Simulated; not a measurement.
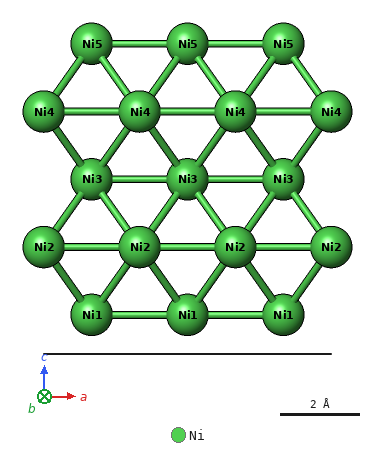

A slab of composition Ni (cut from the Fm-3m phase), before the constrained relaxation. Style: ball-and-stick. Shown: the 3 × 3 repeat of the cell, outlined in the plane, without the vacuum, along the b axis.

Case: clean slab, lower half held. The slab is the (1 0 0) face of Ni. 2 atoms are held fixed.

Theory: DFT PBEsol, scalar-relativistic, plane waves, PAW.

Input file:
```yaml
crystal:
  lattice:
    - [2.4488173384, 0.0, 0.0]
    - [0.0, 2.4488173384, 0.0]
    - [0.0, 0.0, 23.9263013834]
  atoms:
    - { symbol: Ni, position: [0.5, 0.5, 0.355257583], spin: 0.73 }
    - { symbol: Ni, position: [0.0, 0.0, 0.4276287915], spin: 0.73 }
    - { symbol: Ni, position: [0.5, 0.5, 0.5], spin: 0.73 }
    - { symbol: Ni, position: [0.0, 0.0, 0.5723712085], spin: 0.73 }
    - { symbol: Ni, position: [0.5, 0.5, 0.644742417], spin: 0.73 }
basis:
  ecutwfc: 420
kpoints:
  mp_grid: { grid: [12, 12, 1] }
hamiltonian:
  xc: pbesol
scf:
  occupations: { method: gaussian, width: 0.1 }
output:
  forces: true
  eigenvalues: true
  populations: true
  write_density: true
  write_potential: true
  elf: true
  volumetric_format: npy
magnetization:
  spin_polarized: true
relax:
  adjacent_minimum: "off"
  f_tol: 0.03
  max_steps: 70
  constraints: [{ sites: [0, 1] }]
efield:
  axis: 3
  dipole_correction: true
  ramp_width: 0.04
```

Command:
```bash
dft run input.yaml --threads 2 --pin off --max-ram 5120MiB --backend cpu --events-out ev --progress --plain --runs-dir out
```

Question: Predict the outcome.

Answer: The largest move is that of Ni5, 0.040 Å along the normal (−c). The lattice vectors keep their values. Near-neighbour distances that change, for instance: Ni4–Ni5 2.449 → 2.403 Å, Ni2–Ni3 2.449 → 2.455 Å. Over 2 accepted moves (3 points after the start) the energy falls by 12.7 meV per cell of the calculation. Largest force component left free by the constraints: 0.43 eV/Å at the start, 0.02 eV/Å at the end. 1 step only repeated the SCF at the same geometry. Cost: 2.1 min on 2 threads of Arm Neoverse V2, with other jobs on the host, peak memory 0.61 GiB.
